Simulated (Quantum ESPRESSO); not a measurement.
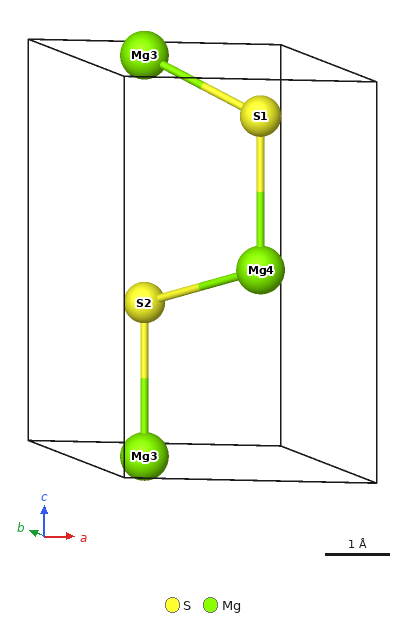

The structure (ball-and-stick view of the cell of the calculation, seen slightly off an axis; atoms are numbered from 1 in the order of the input). Near neighbours in the crystal (not all of them lie inside the picture): S has 4 Mg at 2.45 to 2.47 Å; Mg has 4 S at 2.45 to 2.47 Å.

**Electronic-structure run, with input and output: MgS (part 1 of 2)**

System: MgS (4 atoms in the cell).
Method: Kohn-Sham DFT of a periodic cell, LDA, GBRV 1.5 LDA, no spin polarisation (Quantum ESPRESSO 7.5).

The structure derives from a Materials Project entry.

The input
```
&CONTROL
  calculation = 'scf'
  prefix = 'pwscf'
  outdir = './tmp'
  pseudo_dir = './pseudo'
  tprnfor = .true.
  tstress = .true.
  disk_io = 'low'
/
&SYSTEM
  ibrav = 0
  celldm(1) = 8
  nat = 4
  ntyp = 2
  ecutwfc = 45
  ecutrho = 360
  nbnd = 24
  occupations = 'smearing'
  smearing = 'fd'
  degauss = 0.00367493
/
&ELECTRONS
  conv_thr = 8d-10
  electron_maxstep = 120
  mixing_beta = 0.5
/
ATOMIC_SPECIES
S     32.0600 s_lda_v1.4.uspp.F.UPF
Mg    24.3050 mg_lda_v1.4.uspp.F.UPF
CELL_PARAMETERS alat
  0.9530414206413   0.0000000000000   0.0000000000000
 -0.4765207103207   0.8253580811420   0.0000000000000
  0.0000000000000   0.0000000000000   1.5194092941530
ATOMIC_POSITIONS crystal
S      0.6666666667    0.3333333333    0.8792441500
S      0.3333333333    0.6666666667    0.3792441500
Mg     0.3333333333    0.6666666667    0.9957548500
Mg     0.6666666667    0.3333333333    0.4957548500
K_POINTS automatic
8 8 4 0 0 0
```

File bands.in
```
&CONTROL
  calculation = 'bands'
  prefix = 'pwscf'
  outdir = './tmp'
  pseudo_dir = './pseudo'
  disk_io = 'low'
  verbosity = 'high'
/
&SYSTEM
  ibrav = 0
  celldm(1) = 8
  nat = 4
  ntyp = 2
  ecutwfc = 45
  ecutrho = 360
  nbnd = 24
  occupations = 'smearing'
  smearing = 'fd'
  degauss = 0.00367493
/
&ELECTRONS
  conv_thr = 1d-08
  electron_maxstep = 120
  mixing_beta = 0.5
  diago_full_acc = .true.
  startingwfc = 'random'
/
ATOMIC_SPECIES
S     32.0600 s_lda_v1.4.uspp.F.UPF
Mg    24.3050 mg_lda_v1.4.uspp.F.UPF
CELL_PARAMETERS alat
  0.9530414206413   0.0000000000000   0.0000000000000
 -0.4765207103207   0.8253580811420   0.0000000000000
  0.0000000000000   0.0000000000000   1.5194092941530
ATOMIC_POSITIONS crystal
S      0.6666666667    0.3333333333    0.8792441500
S      0.3333333333    0.6666666667    0.3792441500
Mg     0.3333333333    0.6666666667    0.9957548500
Mg     0.6666666667    0.3333333333    0.4957548500
K_POINTS crystal
60
 0.0000000000  0.0000000000  0.0000000000 1
 0.0714285714  0.0000000000  0.0000000000 1
 0.1428571429  0.0000000000  0.0000000000 1
 0.2142857143  0.0000000000  0.0000000000 1
 0.2857142857  0.0000000000  0.0000000000 1
 0.3571428571  0.0000000000  0.0000000000 1
 0.4285714286  0.0000000000  0.0000000000 1
 0.5000000000  0.0000000000  0.0000000000 1
 0.4583333333  0.0833333333  0.0000000000 1
 0.4166666667  0.1666666667  0.0000000000 1
 0.3750000000  0.2500000000  0.0000000000 1
 0.3333333333  0.3333333333  0.0000000000 1
 0.2962962963  0.2962962963  0.0000000000 1
 0.2592592593  0.2592592593  0.0000000000 1
 0.2222222222  0.2222222222  0.0000000000 1
 0.1851851852  0.1851851852  0.0000000000 1
 0.1481481481  0.1481481481  0.0000000000 1
 0.1111111111  0.1111111111  0.0000000000 1
 0.0740740741  0.0740740741  0.0000000000 1
 0.0370370370  0.0370370370  0.0000000000 1
 0.0000000000  0.0000000000  0.0000000000 1
 0.0000000000  0.0000000000  0.1250000000 1
 0.0000000000  0.0000000000  0.2500000000 1
 0.0000000000  0.0000000000  0.3750000000 1
 0.0000000000  0.0000000000  0.5000000000 1
 0.0625000000  0.0000000000  0.5000000000 1
 0.1250000000  0.0000000000  0.5000000000 1
 0.1875000000  0.0000000000  0.5000000000 1
 0.2500000000  0.0000000000  0.5000000000 1
 0.3125000000  0.0000000000  0.5000000000 1
 0.3750000000  0.0000000000  0.5000000000 1
 0.4375000000  0.0000000000  0.5000000000 1
 0.5000000000  0.0000000000  0.5000000000 1
 0.4666666667  0.0666666667  0.5000000000 1
 0.4333333333  0.1333333333  0.5000000000 1
 0.4000000000  0.2000000000  0.5000000000 1
 0.3666666667  0.2666666667  0.5000000000 1
 0.3333333333  0.3333333333  0.5000000000 1
 0.3030303030  0.3030303030  0.5000000000 1
 0.2727272727  0.2727272727  0.5000000000 1
 0.2424242424  0.2424242424  0.5000000000 1
 0.2121212121  0.2121212121  0.5000000000 1
 0.1818181818  0.1818181818  0.5000000000 1
 0.1515151515  0.1515151515  0.5000000000 1
 0.1212121212  0.1212121212  0.5000000000 1
 0.0909090909  0.0909090909  0.5000000000 1
 0.0606060606  0.0606060606  0.5000000000 1
 0.0303030303  0.0303030303  0.5000000000 1
 0.0000000000  0.0000000000  0.5000000000 1
 0.5000000000  0.0000000000  0.5000000000 1
 0.5000000000  0.0000000000  0.4000000000 1
 0.5000000000  0.0000000000  0.3000000000 1
 0.5000000000  0.0000000000  0.2000000000 1
 0.5000000000  0.0000000000  0.1000000000 1
 0.5000000000  0.0000000000  0.0000000000 1
 0.3333333333  0.3333333333  0.0000000000 1
 0.3333333333  0.3333333333  0.1250000000 1
 0.3333333333  0.3333333333  0.2500000000 1
 0.3333333333  0.3333333333  0.3750000000 1
 0.3333333333  0.3333333333  0.5000000000 1
```

Launched with:
```bash
OMP_NUM_THREADS=1 mpirun -n 2 pw.x -nk 2 -in pw.in > pw.out
OMP_NUM_THREADS=1 mpirun -n 2 pw.x -nk 2 -in bands.in > bands.out
```

Output
```
This program is part of the open-source Quantum ESPRESSO suite
     for quantum simulation of materials; please cite
         "P. Giannozzi et al., J. Phys.:Condens. Matter 21 395502 (2009);
         "P. Giannozzi et al., J. Phys.:Condens. Matter 29 465901 (2017);
         "P. Giannozzi et al., J. Chem. Phys. 152 154105 (2020);
          URL
     in publications or presentations arising from this work. More details at

     Message from routine setup:
     using ibrav=0 with symmetry is DISCOURAGED, use correct ibrav instead

     K-points division:     npool     =       2
     Subspace diagonalization in iterative solution of the eigenvalue problem:
     a serial algorithm will be used

     G-vector sticks info
     --------------------
     sticks:   dense  smooth     PW     G-vecs:    dense   smooth      PW
     Sum        1429     721    211                70441    24987    4007

     Using Slab Decomposition

     bravais-lattice index     =            0
     lattice parameter (alat)  =       8.0000  a.u.
     unit-cell volume          =     611.9260 (a.u.)^3
     number of atoms/cell      =            4
     number of atomic types    =            2
     number of electrons       =        32.00
     number of Kohn-Sham states=           24
     kinetic-energy cutoff     =      45.0000  Ry
     charge density cutoff     =     360.0000  Ry
     scf convergence threshold =      8.0E-10
     mixing beta               =       0.5000
     number of iterations used =            8  plain     mixing
     Exchange-correlation=  SLA  PZ   NOGX NOGC
                           (   1   1   0   0   0   0   0)

     celldm(1)=   8.000000  celldm(2)=   0.000000  celldm(3)=   0.000000
     celldm(4)=   0.000000  celldm(5)=   0.000000  celldm(6)=   0.000000

     crystal axes: (cart. coord. in units of alat)
               a(1) = (   0.953041   0.000000   0.000000 )
               a(2) = (  -0.476521   0.825358   0.000000 )
               a(3) = (   0.000000   0.000000   1.519409 )

     reciprocal axes: (cart. coord. in units 2 pi/alat)
               b(1) = (  1.049272  0.605798 -0.000000 )
               b(2) = (  0.000000  1.211595  0.000000 )
               b(3) = (  0.000000 -0.000000  0.658151 )

     PseudoPot. # 1 for S  read from file:
     s_lda_v1.4.uspp.F.UPF
     Pseudo is Ultrasoft + core correction, Zval =  6.0
     Generated by new atomic code, or converted to UPF format
     Using radial grid of  907 points,  6 beta functions with:
                l(1) =   0
                l(2) =   0
                l(3) =   1
                l(4) =   1
                l(5) =   2
                l(6) =   2
     Q(r) pseudized with  8 coefficients,  rinner =    1.300   1.300   1.300
                                                       1.300   1.300

     PseudoPot. # 2 for Mg read from file:
     mg_lda_v1.4.uspp.F.UPF
     Pseudo is Ultrasoft, Zval = 10.0
     Generated by new atomic code, or converted to UPF format
     Using radial grid of  821 points,  7 beta functions with:
                l(1) =   0
                l(2) =   0
                l(3) =   0
                l(4) =   1
                l(5) =   1
                l(6) =   2
                l(7) =   2
     Q(r) pseudized with  8 coefficients,  rinner =    1.200   1.200   1.200
                                                       1.200   1.200

     atomic species   valence    mass     pseudopotential
     S                 6.00    32.06000     S ( 1.00)
     Mg               10.00    24.30500     Mg( 1.00)

     12 Sym. Ops. (no inversion) found ( 6 have fractional translation)

   Cartesian axes

     site n.     atom                  positions (alat units)
         1        S      tau(   1) = (   0.4765207   0.2751194   1.3359317  )
         2        S      tau(   2) = (  -0.0000000   0.5502387   0.5762271  )
         3        Mg     tau(   3) = (  -0.0000000   0.5502387   1.5129592  )
         4        Mg     tau(   4) = (   0.4765207   0.2751194   0.7532545  )

     number of k points=    30  Fermi-Dirac smearing, width (Ry)=  0.0037
                       cart. coord. in units 2pi/alat
        k(    1) = (   0.0000000   0.0000000   0.0000000), wk =   0.0078125
        k(    2) = (   0.0000000   0.0000000   0.1645376), wk =   0.0156250
        k(    3) = (   0.0000000   0.0000000  -0.3290753), wk =   0.0078125
        k(    4) = (   0.0000000   0.1514494   0.0000000), wk =   0.0468750
        k(    5) = (   0.0000000   0.1514494   0.1645376), wk =   0.0937500
        k(    6) = (   0.0000000   0.1514494  -0.3290753), wk =   0.0468750
        k(    7) = (   0.0000000   0.3028988   0.0000000), wk =   0.0468750
        k(    8) = (   0.0000000   0.3028988   0.1645376), wk =   0.0937500
        k(    9) = (   0.0000000   0.3028988  -0.3290753), wk =   0.0468750
        k(   10) = (   0.0000000   0.4543483   0.0000000), wk =   0.0468750
        k(   11) = (   0.0000000   0.4543483   0.1645376), wk =   0.0937500
        k(   12) = (   0.0000000   0.4543483  -0.3290753), wk =   0.0468750
        k(   13) = (   0.0000000  -0.6057977   0.0000000), wk =   0.0234375
        k(   14) = (   0.0000000  -0.6057977   0.1645376), wk =   0.0468750
        k(   15) = (   0.0000000  -0.6057977  -0.3290753), wk =   0.0234375
        k(   16) = (   0.1311590   0.2271741   0.0000000), wk =   0.0468750
        k(   17) = (   0.1311590   0.2271741   0.1645376), wk =   0.0937500
        k(   18) = (   0.1311590   0.2271741  -0.3290753), wk =   0.0468750
        k(   19) = (   0.1311590   0.3786235   0.0000000), wk =   0.0937500
        k(   20) = (   0.1311590   0.3786235   0.1645376), wk =   0.1875000
        k(   21) = (   0.1311590   0.3786235  -0.3290753), wk =   0.0937500
        k(   22) = (   0.1311590   0.5300730   0.0000000), wk =   0.0937500
        k(   23) = (   0.1311590   0.5300730   0.1645376), wk =   0.1875000
        k(   24) = (   0.1311590   0.5300730  -0.3290753), wk =   0.0937500
        k(   25) = (   0.2623181   0.4543483   0.0000000), wk =   0.0468750
        k(   26) = (   0.2623181   0.4543483   0.1645376), wk =   0.0937500
        k(   27) = (   0.2623181   0.4543483  -0.3290753), wk =   0.0468750
        k(   28) = (   0.2623181   0.6057977   0.0000000), wk =   0.0468750
        k(   29) = (   0.2623181   0.6057977   0.1645376), wk =   0.0937500
        k(   30) = (   0.2623181   0.6057977  -0.3290753), wk =   0.0468750

     Dense  grid:    70441 G-vectors     FFT dimensions: (  48,  48,  80)

     Smooth grid:    24987 G-vectors     FFT dimensions: (  36,  36,  54)

     Initial potential from superposition of free atoms

     starting charge      31.3995, renormalised to      32.0000
     Starting wfcs are   18 randomized atomic wfcs +    6 random wfcs

     Self-consistent Calculation

     iteration #  1     ecut=    45.00 Ry     beta= 0.50
     Davidson diagonalization with overlap
     ethr =  1.00E-02,  avg # of iterations =  8.2

     total energy              =    -298.65777344 Ry
     estimated scf accuracy    <       0.35745705 Ry

     iteration #  2     ecut=    45.00 Ry     beta= 0.50
     Davidson diagonalization with overlap
     ethr =  1.12E-03,  avg # of iterations =  2.0

     total energy              =    -298.72670959 Ry
     estimated scf accuracy    <       0.01981252 Ry

     iteration #  3     ecut=    45.00 Ry     beta= 0.50
     Davidson diagonalization with overlap
     ethr =  6.19E-05,  avg # of iterations =  6.2

     total energy              =    -298.72693777 Ry
     estimated scf accuracy    <       0.00364527 Ry

     iteration #  4     ecut=    45.00 Ry     beta= 0.50
     Davidson diagonalization with overlap
     ethr =  1.14E-05,  avg # of iterations =  3.5

     total energy              =    -298.72724392 Ry
     estimated scf accuracy    <       0.00017919 Ry

     iteration #  5     ecut=    45.00 Ry     beta= 0.50
     Davidson diagonalization with overlap
     ethr =  5.60E-07,  avg # of iterations =  4.6

     total energy              =    -298.72728407 Ry
     estimated scf accuracy    <       0.00001072 Ry

     iteration #  6     ecut=    45.00 Ry     beta= 0.50
     Davidson diagonalization with overlap
     ethr =  3.35E-08,  avg # of iterations =  4.1

     total energy              =    -298.72728987 Ry
     estimated scf accuracy    <       0.00000159 Ry

     iteration #  7     ecut=    45.00 Ry     beta= 0.50
     Davidson diagonalization with overlap
     ethr =  4.97E-09,  avg # of iterations =  2.2

     total energy              =    -298.72729023 Ry
     estimated scf accuracy    <       0.00000002 Ry

     iteration #  8     ecut=    45.00 Ry     beta= 0.50
     Davidson diagonalization with overlap
     ethr =  6.62E-11,  avg # of iterations =  5.8

     total energy              =    -298.72729028 Ry
     estimated scf accuracy    <          5.8E-09 Ry

     iteration #  9     ecut=    45.00 Ry     beta= 0.50
     Davidson diagonalization with overlap
     ethr =  1.83E-11,  avg # of iterations =  1.5

     total energy              =    -298.72729028 Ry
     estimated scf accuracy    <          1.5E-09 Ry
```

Timing: the LDA band structure behind this (4 atoms in its input) took 49 s (wall time) on 2 MPI ranks of Intel Xeon 6975P-C (Granite Rapids). The host was shared with other jobs.
